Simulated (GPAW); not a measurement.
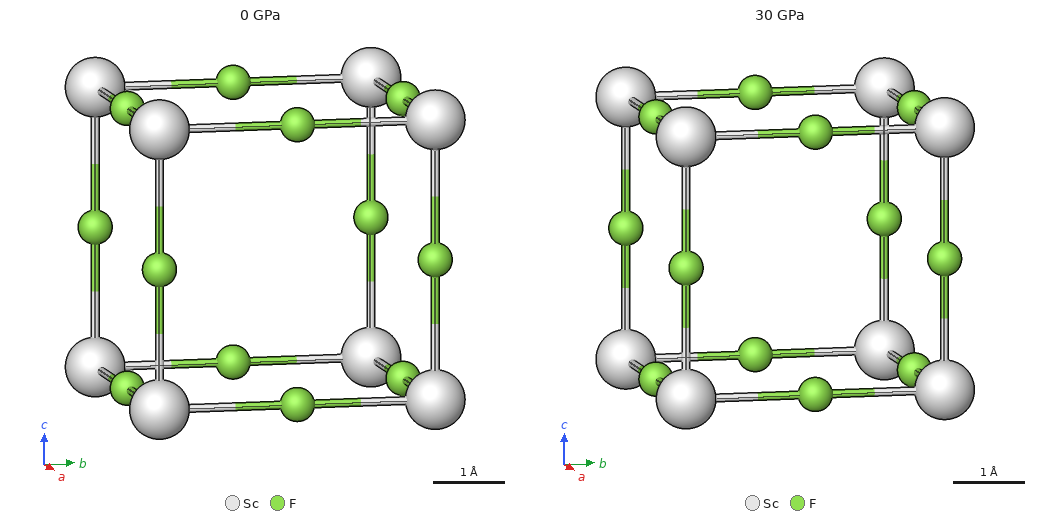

ScF₃, ReO₃ type, space group Pm-3m (No. 221), relaxed (cell and atoms) under a series of hydrostatic pressures; the conventional cell is drawn at the lowest and the highest, to one scale (sticks follow a distance rule). The start was a measured structure from the Crystallography Open Database.

Alike in all runs: GPAW 26.7.0; functional PBEsol; potentials PAW data sets generated in the run's folder for this functional; cutoff 800 eV; k mesh 7 × 7 × 7 on the run's cell of 4 atoms; occupations fermi-dirac, width 0.05 eV; no spin polarisation; no spin-orbit coupling.

```tsv
pressure (GPa)	volume (Å³/atom)	a (Å)
0.0	16.062	4.005
2.0	15.756	3.980
5.0	15.363	3.946
9.9	?	?
20.0	13.907	3.817
30.0	13.227	3.754
```

> What equation of state do the given rows imply, and what volume does it predict for the missing row?

The fit gives V0 = 16.06 Å³/atom, B0 = 102 GPa and B0′ = 4.3, which puts the volume at 9.9 GPa at 14.80 Å³/atom. The run gave volume 14.802 Å³/atom; a 3.898 Å.

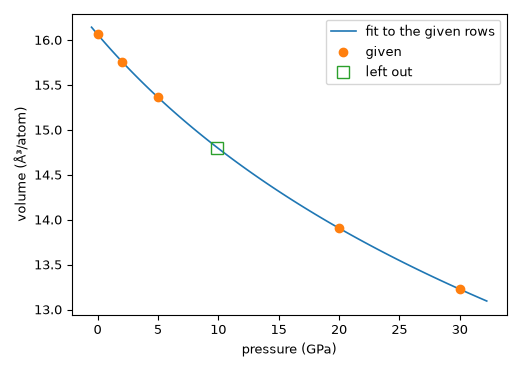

Volume against pressure, with the fit. The structure was kept in its own symmetry, so a change to another phase within this range wouldn't be seen. The gaps aren't listed, since this mesh can miss the band edges.

Caveat: later steps reuse the first step's grids.

Time and hardware: 6 timed runs behind this (PBEsol cell relaxation; inputs of 4 atoms) needed 96 s to 2.4 min of wall time each (median 2.2 min), on one thread of Arm Neoverse V1. The hosts were shared with other jobs, which can slow a run.
